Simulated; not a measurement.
Band-structure calculation of ZrO2

ZrO2 (6 atoms in the cell), computed with DFT, PBE, plane waves, PAW, no spin polarisation.

The structure derives from a Materials Project entry. The geometry comes from this level: r2SCAN (a point of a series of strains). It belongs to a series of runs on one base structure; here: hydrostatic strain -2.0%. Figures and captions count atoms from 1; the log counts them from 0 in places.

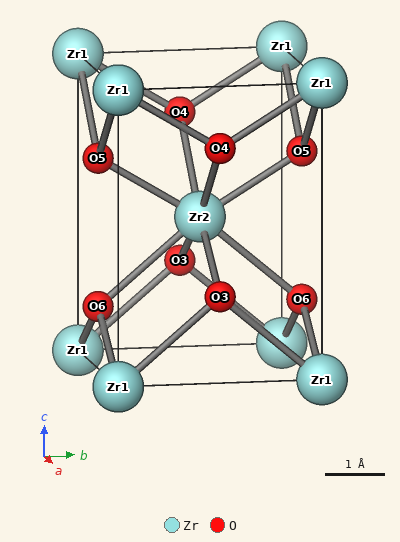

**Figure 1.** The structure (ball-and-stick view of the cell of the calculation, seen slightly off an axis; atoms are numbered from 1 in the order of the input). Near neighbours in the crystal (not all of them lie inside the picture): Zr has 8 O at 2.06 to 2.31 Å; O has 4 Zr at 2.06 to 2.31 Å.

## Input
```yaml
crystal:
  lattice:
    - [3.5290079683, 0.0, 0.0]
    - [0.0, 3.5290079683, 0.0]
    - [0.0, 0.0, 5.1226166181]
  atoms:
    - { symbol: Zr, position: [0.0, 0.0, 0.0] }
    - { symbol: Zr, position: [0.5, 0.5, 0.5] }
    - { symbol: O, position: [0.0, 0.5, 0.2910584848] }
    - { symbol: O, position: [0.0, 0.5, 0.7910584848] }
    - { symbol: O, position: [0.5, 0.0, 0.7089415152] }
    - { symbol: O, position: [0.5, 0.0, 0.2089415152] }
kpoints:
  mp_grid: { grid: [8, 8, 6] }
  band_path:
    path:
      - [0.0, 0.0, 0.0]
      - [0.0, 0.5, 0.0]
      - [0.5, 0.5, 0.0]
      - [0.0, 0.0, 0.5]
      - [0.0, 0.5, 0.5]
      - [0.5, 0.5, 0.5]
    npoints: 1
hamiltonian:
  xc: pbe
scf:
  occupations: { method: fermi_dirac, width: 0.02 }
  n_extra_bands: 5
output:
  forces: true
  stress: true
  eigenvalues: true
  write_density: true
  write_potential: true
  elf: true
  volumetric_format: npy
```

Machine: 2 threads of AMD EPYC (Zen 3), 264 GiB of memory available, shared host.

Launch command:
```bash
dft run input.yaml --threads 2 --pin off --max-ram 18432MiB --backend cpu --events-out ev --progress --plain --runs-dir out
```

## Log
```
scf.n_extra_bands = 5 over 24 filled bands (N_el = 48.0): the run solves 29 bands
Engine: dft, x86_64-unknown-linux-gnu
Pseudopotentials: kind: paw
Pseudopotential: Zr, paw, valence charge 12, recommended cutoff 420 eV (normal), Zr.paw
Pseudopotential: O, paw, valence charge 6, recommended cutoff 420 eV (normal), O.paw
Functional definition: PBE
  parameter kappa = 0.804
  parameter beta = 0.06672455060314922
  exchange = pbe_x(kappa = kappa, mu = beta*pi^2/3)
  correlation = pbe_c(beta = beta)
Crystal: 6 atoms, lattice volume = 63.797 Å³
Basis set: ecut = 420 eV, 1253 PW (Γ), exchange–correlation on 48×48×72 points (8 copies of the dense FFT grid, shifted against one another)
Bands: 29, of which v1, the nominal top of the filled ones, is band 24 counted from 1 (23 counted from 0)
Symmetry: 16 space group operations
Space group: P42/nmc (ITA 137), of the structure as read, at distance tolerance 4.0e-5 Å
k-points: 60 of 384
Non-local potential: Zr, projectors of the file, l = 0: 3, l = 1: 2, l = 2: 2, l = 3: 2
Non-local potential: O, projectors of the file, l = 0: 2, l = 1: 2, l = 2: 1
PAW form: soft (Blöchl's): semilocal exchange-correlation on the pseudo side does not see the compensation charge
PAW one-centre angular grid: Zr, 590 points (default); XC on 64 Gauss nodes
PAW one-centre angular grid: O, 110 points (default); XC on 64 Gauss nodes
Initial density: superposition of atomic densities (neutral atoms: chi_scale 0, normalization atom), corrected by the library's trained network
Initial wavefunctions: pseudopotential atomic-orbital guess
Functional: x = pbe(κ = 0.804, μ = 0.2195149727645171), c = pbe(β = 0.06672455060314922)
SCF iter   1: F=—  HF=-10647.581510 eV  |F-HF|=—  |Δ(HF+E_count)|=         —  Δρ=3.41e-3  dr2=1.60e-3  ethr=1.77e-3  ⟨swp⟩=6.0  Hψ=7303  notcnv=0
preconditioner: auto → Resta (q_TF=auto, 2.602 Å⁻¹)  ε∞=4.4  [insulator: Δε(μ)=4.114 eV  Ē_g=16.709 eV  σ=0.020 eV  W_gap=1.00  n_scr=20 (ndim 8)  ℏωp=30.8 eV  f_vac=0.016  D(μ)=0.00/eV (n_scr^D=0)  ε∞_Penn≈4.4]
SCF iter   2: F=—  HF=-10647.581411 eV  |F-HF|=—  |Δ(HF+E_count)|=   9.82e-5  Δρ=1.73e-3  dr2=4.22e-4  ethr=3.34e-6  ⟨swp⟩=2.0  Hψ=3817  notcnv=0  defer=17
SCF iter   3: F=—  HF=-10647.581685 eV  |F-HF|=—  |Δ(HF+E_count)|=   2.73e-4  Δρ=3.65e-4  dr2=5.45e-5  ethr=8.80e-7  ⟨swp⟩=2.0  Hψ=2638  notcnv=0  defer=17
SCF iter   4: F=—  HF=-10647.581769 eV  |F-HF|=—  |Δ(HF+E_count)|=   8.44e-5  Δρ=7.61e-5  dr2=1.66e-6  ethr=1.14e-7  ⟨swp⟩=2.0  Hψ=2640  notcnv=0  defer=17
iter 5 did not close the SCF: its close was put off for the readings that it lacked (scf_convergence_deferred on its scf_iter line)
SCF iter   5: F=-10647.581771 eV  HF=-10647.581771 eV  |F-HF|=6.29e-8  |Δ(HF+E_count)|=   1.81e-6  Δρ=1.59e-5  dr2=7.41e-8  ethr=3.45e-9  ⟨swp⟩=2.1  Hψ=2903  notcnv=0  defer=17
SCF iter   6: F=-10647.581771 eV  HF=-10647.581771 eV  |F-HF|=1.36e-8  |Δ(HF+E_count)|=   6.87e-8  Δρ=5.93e-6  dr2=9.78e-9  ethr=1.54e-10  ⟨swp⟩=9.1  Hψ=11850  notcnv=0
SCF 1 converged in 6 iterations: F = -10647.581771 eV  dr2 = 9.78e-9
  greatest PAW one-centre occupation: 0.995 electrons in one spin orbital (limit 2), on the Zr atom at site 1 (counted from 0), in its partial waves of l = 0
NSCF: frozen V_eff on 6 k-points
SCF converged after 6 iterations
Free energy (F): -10647.581771 eV
Harris-Foulkes:  -10647.581771 eV  (|F-HF|=1.36e-8)
Internal energy: -10647.581771 eV  (E = F + TS)
E sigma→0 (E₀):  -10647.581771 eV
Fermi energy:    14.257226 eV
--- Per-component energies (eV) ---
  E_band       = -98.181247
  E_kinetic    = 1385.123599
  E_local      = -2247.858376  (includes V_loc(G=0)·N_el)
  E_nonlocal   = 343.204203
  E_hartree    = 745.747678
  E_xc         = -626.373327
  E_vxc        = -768.996539  (∫ρ·V_xc dr)
  E_paw        = -6538.794101  (= ΣΔE_a)
  E_vpaw       = -301.156908  (= ΣTr[D̂ρ^β])
  E_aug_tail   = 0.010006  (compensation charges beyond the density's cutoff)
  E_ewald      = -3708.641452
  E_smearing   = -0.000000  (= −TS)
  E_closure    = 0.000000  (closes the sum)
  Σ components = -10647.581771   (vs F -10647.581771, Δ=0.00e0)
--- Forces (eV/Å), atoms counted from 1 ---
  atom   1  Zr     0.00000000     0.00000000     0.00000000
  atom   2  Zr     0.00000000     0.00000000    -0.00000000
  atom   3  O      0.00000000     0.00000000    -0.02547642
  atom   4  O      0.00000000     0.00000000    -0.02547642
  atom   5  O      0.00000000     0.00000000     0.02547642
  atom   6  O      0.00000000     0.00000000     0.02547642
  max |Σ_I F_I| component: 8.67e-17 eV/Å
--- Stress (GPa, compression-positive) ---
       18.886043       0.000000       0.000000
        0.000000      18.886043       0.000000
        0.000000       0.000000      14.194211
  P = ⅓ Tr σ = 17.3221 GPa (173.221 kbar)
--- Band table (eV; the first three rows and the last of 60) ---
  k-point 0: bands = ["-35.1110", "-35.0395", "-13.8509", "-13.1681", "-13.1681", "-13.0012", "-12.9796", "-12.9796", "-5.7027", "-4.3511", "-3.5069", "-3.2540", "6.7950", "7.1833", "7.2892", "7.2892", "9.5585", "9.5585", "10.8834", "10.8834", "11.6232", "11.9167", "12.0382", "12.0382", "16.2984", "16.7751", "17.1674", "17.6330", "18.9482"]
  k-point 1: bands = ["-35.1062", "-35.0444", "-13.8022", "-13.1557", "-13.1557", "-13.0687", "-12.9924", "-12.9924", "-5.5611", "-4.2870", "-3.6734", "-3.3338", "7.0414", "7.3781", "7.3781", "7.4544", "9.2194", "9.2194", "11.1020", "11.1673", "11.1673", "11.5206", "12.0610", "12.0610", "16.3734", "16.8845", "17.2551", "17.5246", "19.3440"]
  k-point 2: bands = ["-35.0932", "-35.0575", "-13.6642", "-13.2434", "-13.1218", "-13.1218", "-13.0272", "-13.0272", "-5.1756", "-4.1056", "-4.0983", "-3.5546", "7.6404", "7.6404", "7.7372", "8.2083", "8.6265", "8.6265", "9.9841", "10.5051", "11.5689", "11.5689", "12.1047", "12.1047", "16.5866", "17.1461", "17.2461", "17.3974", "20.1945"]
  k-point 59: bands = ["-35.0313", "-35.0313", "-13.5995", "-13.5995", "-13.5995", "-13.5995", "-13.1800", "-13.1800", "-3.7645", "-3.7645", "-3.7645", "-3.7645", "7.6787", "7.6787", "7.9437", "7.9437", "10.1895", "10.1895", "10.1895", "10.1895", "10.8543", "10.8543", "12.1946", "12.1946", "17.5842", "17.5842", "17.7447", "17.7447", "19.1511"]
```

## File rho_z.tsv
```
# z_ang	rho[e/angstrom^3]
# format = dft-planar-average/11
# lattice	3.529007968	0.000000000	0.000000000
# lattice	0.000000000	3.529007968	0.000000000
# lattice	0.000000000	0.000000000	5.122616618
# sites	6
# site	40	0.000000000	0.000000000	0.000000000
# site	40	1.764503984	1.764503984	2.561308309
# site	8	0.000000000	1.764503984	1.490981031
# site	8	0.000000000	1.764503984	4.052289340
# site	8	1.764503984	0.000000000	3.631635587
# site	8	1.764503984	0.000000000	1.070327278
0.000000	6.965341e-1
0.142295	6.947827e-1
0.284590	6.804835e-1
0.426885	6.482269e-1
0.569180	6.285165e-1
0.711475	6.637236e-1
0.853769	7.554324e-1
0.996064	8.719123e-1
1.138359	9.730640e-1
1.280654	1.014236e0
1.422949	9.730640e-1
1.565244	8.719123e-1
1.707539	7.554324e-1
1.849834	6.637236e-1
1.992129	6.285165e-1
2.134424	6.482269e-1
2.276718	6.804835e-1
2.419013	6.947827e-1
2.561308	6.965341e-1
2.703603	6.947827e-1
2.845898	6.804835e-1
2.988193	6.482269e-1
3.130488	6.285165e-1
3.272783	6.637236e-1
3.415078	7.554324e-1
3.557373	8.719123e-1
3.699668	9.730640e-1
3.841962	1.014236e0
3.984257	9.730640e-1
4.126552	8.719123e-1
4.268847	7.554324e-1
4.411142	6.637236e-1
4.553437	6.285165e-1
4.695732	6.482269e-1
4.838027	6.804835e-1
4.980322	6.947827e-1
```

## File v_z.tsv
```
# z_ang	v_es[eV]	v_tot[eV]
# format = dft-planar-average/11
# xc	pbe
# density_cutoff_ev	1680
# datasets	Zr=:simpson_from_first_knot:soft	O=:simpson_from_first_knot:soft
# lattice	3.529007968	0.000000000	0.000000000
# lattice	0.000000000	3.529007968	0.000000000
# lattice	0.000000000	0.000000000	5.122616618
# sites	6
# site	40	0.000000000	0.000000000	0.000000000
# site	40	1.764503984	1.764503984	2.561308309
# site	8	0.000000000	1.764503984	1.490981031
# site	8	0.000000000	1.764503984	4.052289340
# site	8	1.764503984	0.000000000	3.631635587
# site	8	1.764503984	0.000000000	1.070327278
0.000000	1.595084e0	-9.297054e0
0.142295	2.045236e0	-8.995602e0
0.284590	3.353857e0	-7.848947e0
0.426885	4.918305e0	-6.461126e0
0.569180	6.152905e0	-5.524627e0
0.711475	7.247435e0	-4.711062e0
0.853769	7.592804e0	-4.664925e0
0.996064	7.047644e0	-5.522099e0
1.138359	6.521579e0	-6.291161e0
1.280654	6.322747e0	-6.573986e0
1.422949	6.521579e0	-6.291161e0
1.565244	7.047644e0	-5.522099e0
1.707539	7.592804e0	-4.664925e0
1.849834	7.247435e0	-4.711062e0
1.992129	6.152905e0	-5.524627e0
2.134424	4.918305e0	-6.461126e0
2.276718	3.353857e0	-7.848947e0
2.419013	2.045236e0	-8.995602e0
2.561308	1.595084e0	-9.297054e0
2.703603	2.045236e0	-8.995602e0
2.845898	3.353857e0	-7.848947e0
2.988193	4.918305e0	-6.461126e0
3.130488	6.152905e0	-5.524627e0
3.272783	7.247435e0	-4.711062e0
3.415078	7.592804e0	-4.664925e0
3.557373	7.047644e0	-5.522099e0
3.699668	6.521579e0	-6.291161e0
3.841962	6.322747e0	-6.573986e0
3.984257	6.521579e0	-6.291161e0
4.126552	7.047644e0	-5.522099e0
4.268847	7.592804e0	-4.664925e0
4.411142	7.247435e0	-4.711062e0
4.553437	6.152905e0	-5.524627e0
4.695732	4.918305e0	-6.461126e0
4.838027	3.353857e0	-7.848947e0
4.980322	2.045236e0	-8.995602e0
```

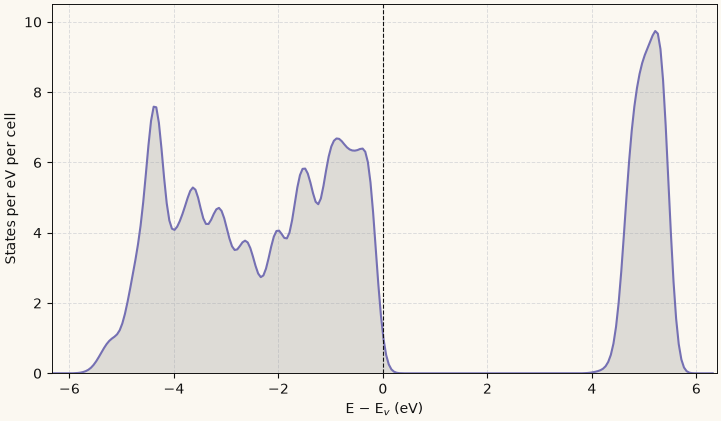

**Figure 2.** Density of states (the curve is built from the levels of the k mesh with Gaussians 0.3 eV wide, which also blur the band edges), with energies from the valence-band top. There is a gap of 4.10 eV on the k-point mesh. Small ripples come from the finite k-point mesh.

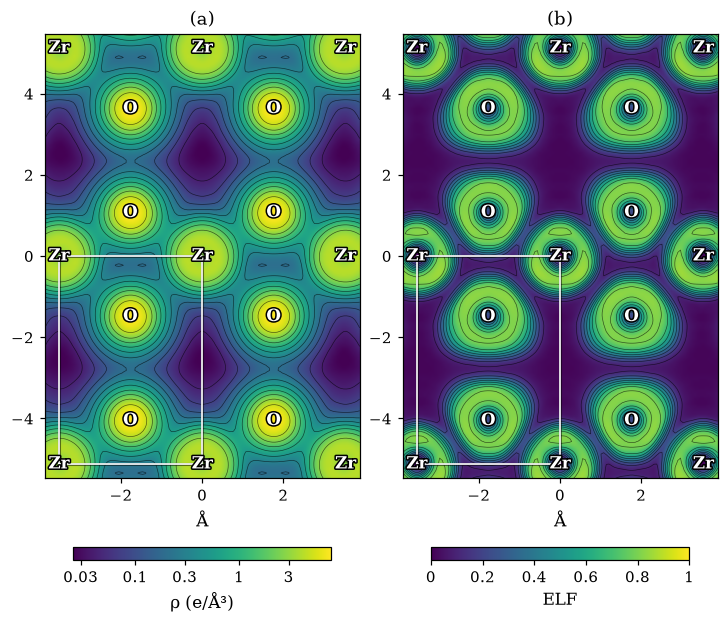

**Figure 3.** (a) valence charge density (pseudo); (b) ELF on the (100) plane of the conventional cell. The section cuts through Zr and O sites. Zr–O (2.06 Å): ρ is about 0.74 e/Å³ halfway; the ELF peaks at about 0.85 in the valence shell of O, 0.6 Å from its nucleus, and drops to about 0.25 between the two atoms. Zr–O (2.31 Å): ρ is about 0.4 e/Å³ halfway; the ELF peaks at about 0.85 in the valence shell of O, 0.6 Å from its nucleus, and drops to about 0.15 between the two atoms. Away from the nuclei the density in this plane falls to 0.03 e/Å³ at its lowest. The strong features right at Zr lie inside the PAW spheres (semicore, d or f shells) and say nothing about bonding. In a PAW calculation such maps are meaningful between the atoms, not at the nuclei.

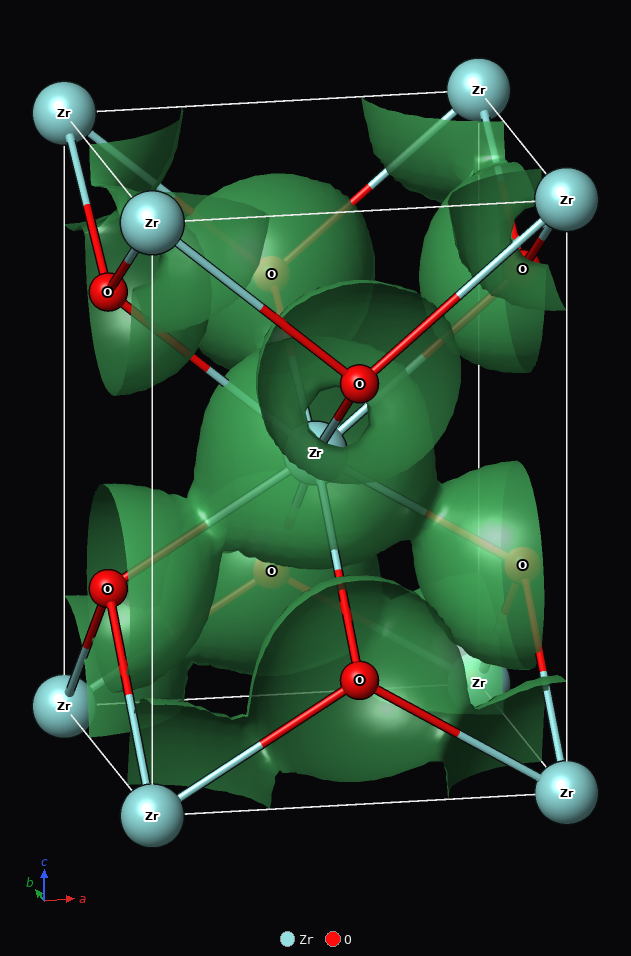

**Figure 4.** Isosurface of the valence pseudo-density at 0.6 e/Å³ (green), seen slightly off an axis. Sticks mark near contacts. The outline is the cell set on symmetry axes. At this value the density is joined into sheets; it holds about 80 % of the electrons treated as valence (semicore included). It is pinched off along the Zr–O (2.31 Å) contacts. On the grid the lowest density along these lines, outside the cores, is 0.72 e/Å³ (Zr–O, 2.06 Å) and 0.39 e/Å³ (Zr–O, 2.31 Å).

## Results in brief

| quantity | value |
| --- | --- |
| outcome | converged |
| space group (tolerance 0.01 Å) | P4₂/nmc (137) |
| electrons treated | 48 |
| free energy | −10647.5818 eV |
| Fermi energy | 14.257 eV |
| gap on the k-point mesh | 4.10 eV |
| pressure | 17.32 GPa |
| largest force (length of the vector) | 0.025 eV/Å |
| wall time | 2.9 s (CPU time 5 s) |
| peak memory | 0.52 GiB |

## Notes

The cell is under a pressure of 17.3 GPa at this level, so it is not at its volume of zero pressure.
